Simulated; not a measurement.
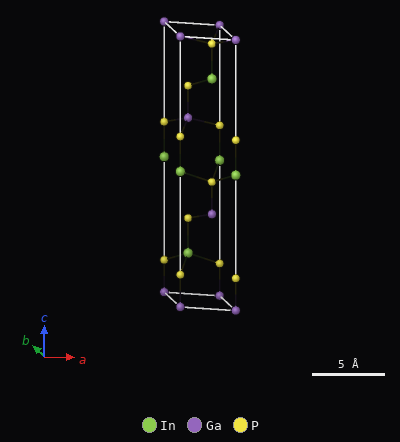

The structure (ball-and-stick view of the cell 3 times as large as that of the calculation, set on its symmetry axes, seen slightly off an axis). Near neighbours in the crystal (not all of them lie inside the picture): In has 4 P at 2.50 to 2.55 Å; Ga has 4 P at 2.35 to 2.43 Å; P has 1 Ga at 2.35 Å and 3 In at 2.50 Å; P has 3 Ga at 2.43 Å and 1 In at 2.55 Å.

Band-structure calculation, with input and output: InGaP2

The run: band-structure calculation of InGaP2 (4 atoms in the cell). Method and program: DFT r2SCAN, scalar-relativistic, plane waves, PAW, no spin polarisation.

The structure derives from a Materials Project entry.

The program's output
```
basis.fft_grid_basis auto: the FFT boxes are laid along the combinations [[1, -1, 0], [0, 1, 0], [0, -1, 1]] of the cell's own vectors, 4.014, 6.984 and 4.014 Å long. The dense box has 30×54×30 points. Along the cell's own vectors, as sized, it would have 54×54×54, 3.24 times as many. Of the 6 symmetry operations that the crystal satisfies within crystal.symmetry.tolerance (time reversal apart; of a slab, those that keep its plane) the dense box along the cell's own vectors carries 6, and the one as laid loses 4 of those. basis.fft_grid_basis: typed keeps the cell's own vectors: state it where this run's energies or levels are differenced outside the engine with another run's, or held beside a run that keeps those vectors. Those combinations have planes normal to reciprocal vector 3, as the cell's own vectors have. Each planar average written beside output.write_density, output.write_potential has a row for each plane of the box: 30. The volumetric files lie along those combinations, not along the cell's own vectors: a cube or XSF file states them, and fields.json those of NumPy files.
scf.n_extra_bands = 10 over 18 filled bands (N_el = 36.0): the run solves 28 bands
Engine: dft, x86_64-unknown-linux-gnu
Pseudopotentials: kind: paw
Pseudopotential: In, paw, valence charge 13, recommended cutoff 500 eV (meta_gga), In.paw
Pseudopotential: Ga, paw, valence charge 13, recommended cutoff 500 eV (meta_gga), Ga.paw
Pseudopotential: P, paw, valence charge 5, recommended cutoff 500 eV (meta_gga), P.paw
Functional definition: r2SCAN
  parameter k0 = 0.174
  parameter k1 = 0.065
  parameter a1 = 4.9479
  exchange = r2scan_x(k0 = k0, k1 = k1, a1 = a1)
  correlation = r2scan_c
Crystal: 4 atoms, lattice volume = 91.920 Å³
Basis set: ecut = 500 eV, 2383 PW (Γ), FFT grids on a1−a2, a2, −a2+a3, exchange–correlation on 120×216×120 points (64 copies of the dense FFT grid, shifted against one another)
Bands: 28, of which v1, the nominal top of the filled ones, is band 18 counted from 1 (17 counted from 0)
Symmetry: 6 space group operations
Space group: R3m (ITA 160), of the structure as read, at distance tolerance 4.5e-5 Å
k-points: 189 of 1728 (time reversal used)
Non-local potential: In, projectors of the file, l = 0: 2, l = 1: 2, l = 2: 2, l = 3: 2
Non-local potential: Ga, projectors of the file, l = 0: 2, l = 1: 2, l = 2: 3, l = 3: 1
Non-local potential: P, projectors of the file, l = 0: 2, l = 1: 2, l = 2: 2
PAW form: soft (Blöchl's): semilocal exchange-correlation on the pseudo side does not see the compensation charge
PAW frozen core: In, regenerated for the run's functional (the file was generated under x = pbe(κ = 0.804, μ = 0.2195149727645171), c = pbe(β = 0.06672455060314922))
PAW frozen core: Ga, regenerated for the run's functional (the file was generated under x = pbe(κ = 0.804, μ = 0.2195149727645171), c = pbe(β = 0.06672455060314922))
PAW frozen core: P, regenerated for the run's functional (the file was generated under x = pbe(κ = 0.804, μ = 0.2195149727645171), c = pbe(β = 0.06672455060314922))
PAW one-centre angular grid: In, 590 points (default); XC on 289 of its mesh's 2783 points in the sphere
PAW one-centre angular grid: Ga, 590 points (default); XC on 160 Gauss nodes
PAW one-centre angular grid: P, 302 points (default); XC on 160 Gauss nodes
Initial density: superposition of atomic densities (neutral atoms: chi_scale 0, normalization atom), corrected by the library's trained network
Initial wavefunctions: pseudopotential atomic-orbital guess
Functional: x = r2scan, c = r2scan; τ floored in thin density (d = 2e-4 eV/Å³)
SCF iter   1: F=—  HF=-10922.043399 eV  |F-HF|=—  |Δ(HF+E_count)|=         —  Δρ=7.89e-3  dr2=3.95e-2  dr2_τ=1.85e-2  ethr=1.77e-3  ⟨swp⟩=6.8  Hψ=29455  notcnv=0  defer=29
preconditioner: auto → Resta (q_TF=auto, 2.334 Å⁻¹)  ε∞=2.9  [insulator: Δε(μ)=1.056 eV  Ē_g=16.725 eV  σ=0.020 eV  W_gap=1.00  n_scr=22 (ndim 8)  ℏωp=23.2 eV  f_vac=0.017  D(μ)=0.00/eV (n_scr^D=0)  ε∞_Penn≈2.9]
SCF iter   2: F=—  HF=-10922.057843 eV  |F-HF|=—  |Δ(HF+E_count)|=   1.44e-2  Δρ=2.20e-3  dr2=3.29e-3  dr2_τ=1.97e-4  ethr=1.10e-4  ⟨swp⟩=3.0  Hψ=12705  notcnv=0  defer=607
SCF iter   3: F=—  HF=-10922.057265 eV  |F-HF|=—  |Δ(HF+E_count)|=   5.78e-4  Δρ=1.63e-3  dr2=1.30e-3  dr2_τ=2.60e-5  ethr=9.15e-6  ⟨swp⟩=2.0  Hψ=9369  notcnv=0  defer=607
SCF iter   4: F=—  HF=-10922.057426 eV  |F-HF|=—  |Δ(HF+E_count)|=   1.61e-4  Δρ=7.44e-4  dr2=3.32e-4  dr2_τ=3.75e-6  ethr=3.60e-6  ⟨swp⟩=2.1  Hψ=7791  notcnv=0  defer=607
SCF iter   5: F=—  HF=-10922.057439 eV  |F-HF|=—  |Δ(HF+E_count)|=   1.27e-5  Δρ=1.58e-4  dr2=1.88e-5  dr2_τ=4.30e-7  ethr=9.22e-7  ⟨swp⟩=2.3  Hψ=7549  notcnv=0  defer=607
SCF iter   6: F=—  HF=-10922.057444 eV  |F-HF|=—  |Δ(HF+E_count)|=   5.64e-6  Δρ=2.57e-5  dr2=8.11e-7  dr2_τ=1.88e-8  ethr=5.22e-8  ⟨swp⟩=2.4  Hψ=6676  notcnv=0  defer=607
SCF iter   7: F=-10922.057445 eV  HF=-10922.057445 eV  |F-HF|=1.43e-8  |Δ(HF+E_count)|=   3.82e-7  Δρ=5.16e-6  dr2=5.07e-8  dr2_τ=1.61e-9  ethr=2.78e-10  ⟨swp⟩=16.1  Hψ=43819  notcnv=0
SCF 1 converged in 7 iterations: F = -10922.057445 eV  dr2 = 5.07e-8
  greatest PAW one-centre occupation: 0.994 electrons in one spin orbital (limit 2), on the Ga atom at site 1 (counted from 0), in its partial waves of l = 2
NSCF: frozen V_eff on 101 k-points
NSCF: frozen V_eff on 580 k-points
SCF converged after 7 iterations
Free energy (F): -10922.057445 eV
Harris-Foulkes:  -10922.057445 eV  (|F-HF|=1.43e-8)
Internal energy: -10922.057445 eV  (E = F + TS)
E sigma→0 (E₀):  -10922.057445 eV
Fermi energy:    7.365278 eV
--- Per-component energies (eV) ---
  E_band       = -133.922817
  E_kinetic    = 497.935285
  E_local      = -3634.216497  (includes V_loc(G=0)·N_el)
  E_nonlocal   = 862.270692
  E_hartree    = 1587.856828
  E_xc         = -379.493564
  E_vxc        = -295.382214  (∫ρ·V_xc dr)
  E_paw        = -7341.740327  (= ΣΔE_a)
  E_vpaw       = -756.463598  (= ΣTr[D̂ρ^β])
  E_aug_tail   = -0.000028  (compensation charges beyond the density's cutoff)
  E_vtau       = 16.215136  (kinetic-family band-sum trace: ∫τ·v_τ [+ j·A + Jᵃ·Aᵃ] dr)
  E_ewald      = -2514.800625
  E_core_change = 0.130792  (= ΣΔE_core)
  E_smearing   = -0.000000  (= −TS)
  E_closure    = 0.000000  (closes the sum)
  Σ components = -10922.057445   (vs F -10922.057445, Δ=0.00e0)
--- Forces (eV/Å), atoms counted from 1 ---
  atom   1  In     0.00000000     0.00000000     0.00112542
  atom   2  Ga     0.00000000     0.00000000     0.00071470
  atom   3  P     -0.00000000    -0.00000000    -0.00101546
  atom   4  P     -0.00000000    -0.00000000    -0.00085713
  max |Σ_I F_I| component: 3.25e-5 eV/Å
--- Stress (GPa, compression-positive) ---
       -0.003623       0.000000       0.000000
        0.000000      -0.003623       0.000000
        0.000000       0.000000      -0.013464
  P = ⅓ Tr σ = -0.0069 GPa (-0.069 kbar)
--- Band table (eV; the first three rows and the last of 189) ---
  k-point 0: bands = ["-8.4102", "-8.3381", "-8.3381", "-8.2646", "-8.2646", "-7.9797", "-7.9121", "-7.9121", "-7.7453", "-7.7453", "-5.6951", "-3.7378", "0.3818", "5.5504", "5.5504", "6.6096", "6.8228", "6.8228", "7.9075", "8.9243", "10.9119", "10.9119", "10.9867", "11.9749", "11.9749", "14.8902", "15.7506", "16.7274"]
  k-point 1: bands = ["-8.4096", "-8.3410", "-8.3361", "-8.2655", "-8.2642", "-7.9821", "-7.9138", "-7.9068", "-7.7483", "-7.7447", "-5.6140", "-3.6844", "0.4334", "4.9804", "5.4562", "6.1200", "6.5300", "6.6586", "8.5056", "9.3475", "10.8001", "11.1522", "11.2156", "11.7958", "12.1997", "15.0430", "16.0576", "16.1969"]
  k-point 2: bands = ["-8.4084", "-8.3485", "-8.3307", "-8.2678", "-8.2633", "-7.9959", "-7.9105", "-7.8929", "-7.7563", "-7.7424", "-5.3769", "-3.5340", "0.5649", "3.9783", "4.9636", "5.2237", "6.2003", "6.2714", "9.2110", "9.9557", "10.6413", "11.5350", "11.7526", "12.0652", "12.7971", "14.7823", "15.2556", "16.5530"]
  k-point 188: bands = ["-8.4066", "-8.3371", "-8.3371", "-8.2636", "-8.2636", "-7.9899", "-7.9138", "-7.9138", "-7.7458", "-7.7458", "-5.1086", "-4.7604", "2.7821", "3.1318", "5.7726", "5.7726", "6.4276", "6.4276", "8.3750", "9.6641", "11.4055", "11.4055", "12.0682", "12.2968", "12.2968", "13.7110", "15.8148", "15.8148"]
--- Löwdin populations: 4 sites ---
  site symbol       q [e]
     0     In     12.6709
     1     Ga     12.9028
     2      P      5.2275
     3      P      5.0987
  spilling = 0.002781 (of n_electrons = 36.000000)
--- Bader charges: 4 sites ---
  site symbol  charge [e]  shift [e]
     0     In      0.9521     0.0037
     1     Ga      0.9161     0.0010
     2      P     -0.9579     0.0024
     3      P     -0.9103     0.0004
  estimated error of the sums over rays = 3.5e-4 e
```

File bader_charges.tsv
```
# site	symbol	x_ang	y_ang	z_ang	partial_charge_e	electrons	volume_ang3	relative_density_drop	shared_charge_e	partial_wave_shift_e
# quadrature_error_electrons = 3.5e-4
0	In	0.0000	0.0000	9.8943	0.95206	48.04794	20.58	-	0.95206	0.00373
1	Ga	0.0000	0.0000	0.0047	0.91610	30.08390	15.78	-	0.91610	0.00097
2	P	0.0000	0.0000	2.3580	-0.95789	15.95789	27.16	-	-0.95789	0.00237
3	P	0.0000	0.0000	12.4488	-0.91026	15.91026	28.40	-	-0.91026	0.00039
```

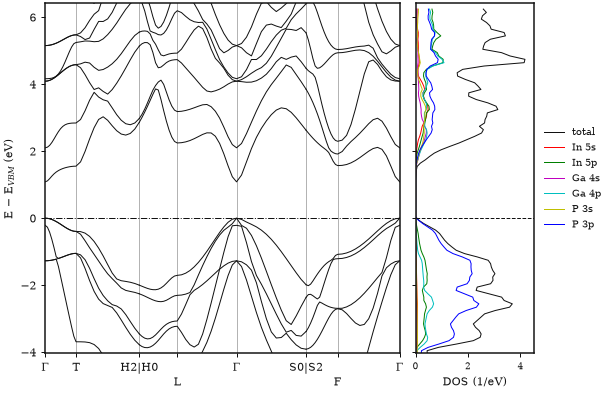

Band structure along Γ–T–H2|H0–L–Γ–S0|S2–F–Γ and density of states (projected on Löwdin-orthogonalised atomic shells), with energies from the valence-band top. There is a gap of 1.08 eV on this path, direct, at Γ.

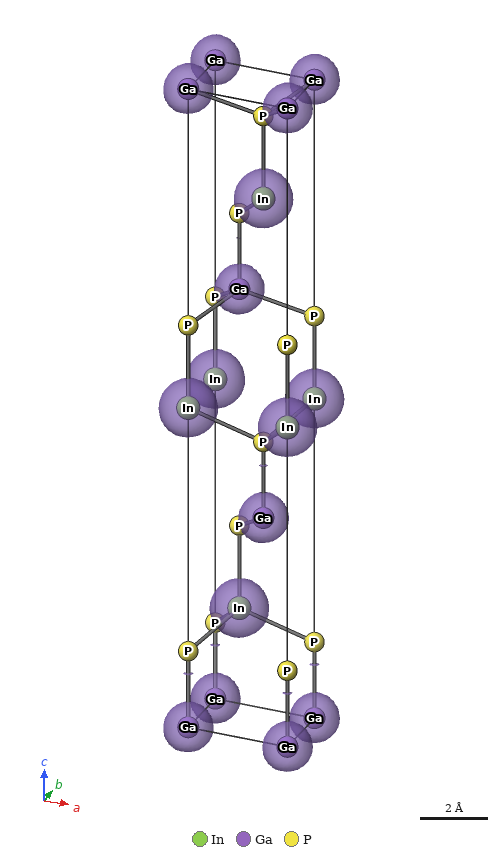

Isosurface of the valence charge density (pseudo) at 0.8 e/Å³ (purple), seen slightly off an axis. Sticks mark near contacts. The outline is the cell set on symmetry axes. At this value the density breaks into separate islands; it holds about 50 % of the electrons treated as valence (semicore included). It is pinched off along the Ga–P (2.35 Å), In–P (2.50 Å), Ga–P (2.43 Å) and In–P (2.55 Å) contacts. On the grid the lowest density along these lines, outside the cores, is 0.53 e/Å³ (Ga–P, 2.35 Å), 0.48 e/Å³ (In–P, 2.50 Å), 0.48 e/Å³ (Ga–P, 2.43 Å) and 0.45 e/Å³ (In–P, 2.55 Å). The fields are those of the smooth PAW valence density.

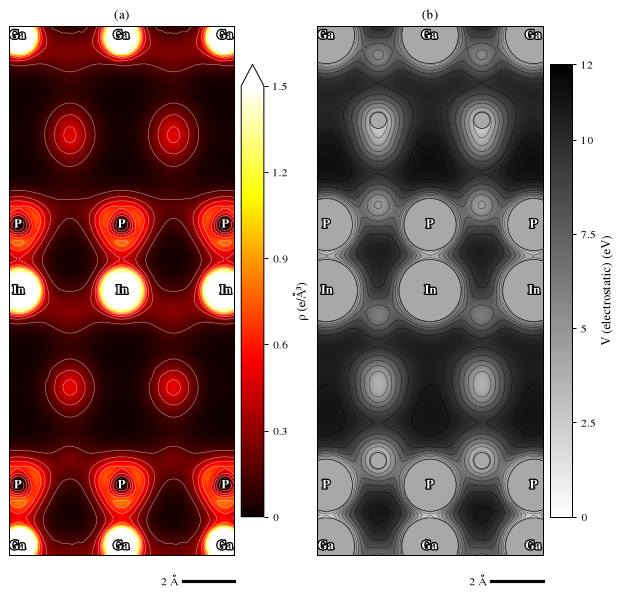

(a) valence pseudo-density; (b) electrostatic potential (local pseudopotential plus Hartree) felt by an electron on the (100) plane of the conventional cell. Grey discs, where drawn, cover atomic cores. The section cuts through In, Ga and P sites. Ga–P (2.35 Å): ρ is about 0.56 e/Å³ halfway. In–P (2.55 Å): ρ is about 0.45 e/Å³ halfway. Away from the nuclei the density in this plane falls to 0.01 e/Å³ at its lowest. Outside the cores the potential energy rises away from the atoms and is highest about 2.3 Å from the nearest atoms; outside the discs it spans about 11 eV, and its zero is arbitrary.

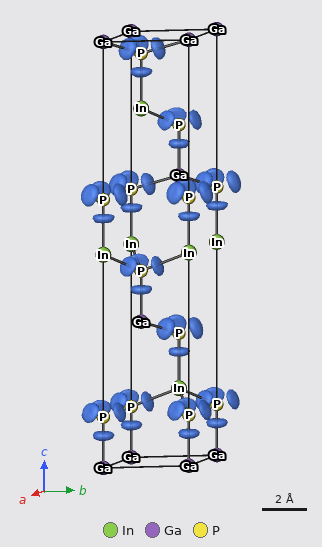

Isosurface of the electron localisation function at 0.85 (blue), seen slightly off an axis. Only the valence region is drawn (cores and ρ < 0.01 e/Å³ removed). Sticks mark near contacts. The outline is the cell set on symmetry axes. Values along some short contacts: Ga–P (2.35 Å): the ELF is about 0.75 at the midpoint. In–P (2.50 Å): the ELF is about 0.55 at the midpoint.

This output came from the following input.

Input file
```yaml
crystal:
  lattice:
    - [2.0068946204, 1.1586811493, 6.5882293295]
    - [-2.0068946204, 1.1586811493, 6.5882293295]
    - [0.0, -2.3173622986, 6.5882293295]
  atoms:
    - { symbol: In, position: [0.5006061731, 0.5006061731, 0.5006061731] }
    - { symbol: Ga, position: [0.00023913, 0.00023913, 0.00023913] }
    - { symbol: P, position: [0.1193019154, 0.1193019154, 0.1193019154] }
    - { symbol: P, position: [0.6298517815, 0.6298517815, 0.6298517815] }
basis:
  ecutwfc: 500
kpoints:
  mp_grid: { grid: [12, 12, 12] }
  band_path:
    path:
      - [[0.0, 0.0, 0.0], [-0.5, -0.5, -0.5], [-0.5, -0.18728717, -0.81271283]]
      - [[-0.18728717, 0.18728717, -0.5], [0.0, 0.0, -0.5], [0.0, 0.0, 0.0], [0.0, 0.34364358, -0.34364358]]
      - [[-0.34364358, 0.0, -0.65635642], [-0.5, 0.0, -0.5], [0.0, 0.0, 0.0]]
    npoints: 14
hamiltonian:
  xc: r2scan
scf:
  occupations: { method: gaussian, width: 0.02 }
  n_extra_bands: 10
output:
  forces: true
  stress: true
  eigenvalues: true
  populations: true
  dos: { projected: true, de: 0.02, nscf_kmesh: { grid: [18, 18, 18] } }
  bader: true
  write_density: true
  write_potential: true
  elf: true
  volumetric_format: npy
```

Launch command:
```bash
dft run input.yaml --threads 1 --pin off --max-ram 2560MiB --backend cpu --events-out ev --progress --plain --runs-dir out
```

Results in brief

```tsv
quantity	value
outcome	converged
space group (tolerance 0.01 Å)	R3m (160)
electrons treated	36
free energy	−10922.0574 eV
Fermi energy	7.365 eV
gap on the k-point mesh	1.08 eV
gap on the band path	1.08 eV
pressure	−0.01 GPa
largest force (length of the vector)	0.001 eV/Å
hardware	1 thread of AMD EPYC (Zen 3), 32 GiB of memory available, shared host
wall time	5.6 min
peak memory	1.4 GiB
```
